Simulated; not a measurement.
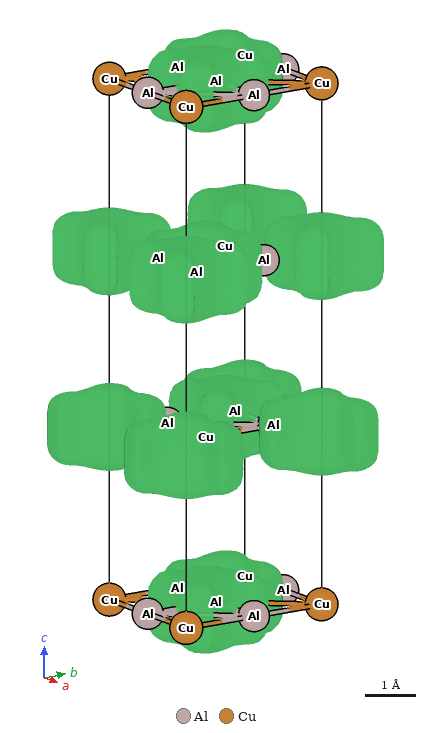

Figure. Al$_{3}$Cu. Isosurface of the electron localisation function at 0.7 (green), seen slightly off an axis. Only the valence region is drawn (cores and ρ < 0.01 e/Å³ removed). Sticks mark near contacts.

Space group R-3m; a cell that goes back to a database of computed crystals (as listed there, or changed since), not necessarily the ambient phase; computed pressure about 67 GPa in this cell; computed without spin polarisation.

These are results of DFT r2SCAN, scalar-relativistic, plane waves, PAW, not measurements.

Q: Describe the localisation domains.

A: The surface consists of six pockets between the atoms, centred on no nucleus (multi-centre or interstitial), counted in one cell of 12 atoms. Regions shared between cells count once. Profiles from the grid: Al–Cu (2.18 Å): the ELF is about 0.45 at the midpoint. Al–Al (2.18 Å): the ELF peaks at about 0.80 between the atoms.

Timing: the r2SCAN single point behind this (4 atoms in its input) took 98 s of wall time on one thread of Intel Xeon at 2.5 GHz (Skylake/Cascade Lake), with a peak memory of 0.73 GiB. The host was shared, and the program was a development build.
